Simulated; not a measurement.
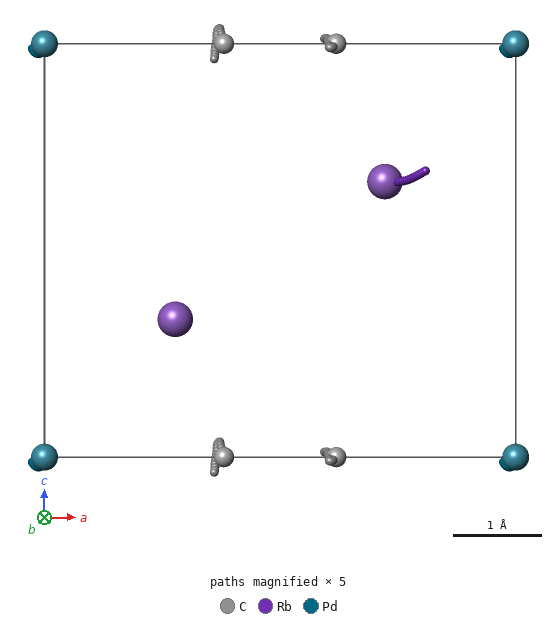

A Born-Oppenheimer molecular dynamics run of a 5-atom cell of Rb$_{2}$PdC$_{2}$ (set up in P-3m1), 60 fs long. Dots mark each atom's position at evenly spaced times, in the colour of its element; spheres stand at the starting positions. The excursions are magnified 5 times. Seen along the b axis in the reduced simulation cell.

Theory: DFT, PAW plane waves, PBE. Run with plane-wave cutoff 420 eV; k-point mesh 3 × 3 × 3; Fermi-Dirac smearing 0.05 eV; constant energy (NVE); velocities drawn for 100 K; time step 3 fs.

> How do the atoms move?

Root-mean-square distances from the starting positions over the second half, with the common drift of all atoms taken out: Rb 0.08 Å, Pd 0.04 Å, C 0.04 Å. The run lasts only 60 fs, too short to tell vibration from diffusion.

The run behind this (5 atoms in its input) took 40 s of wall time on 2 threads (processor not recorded). The program was a development build.
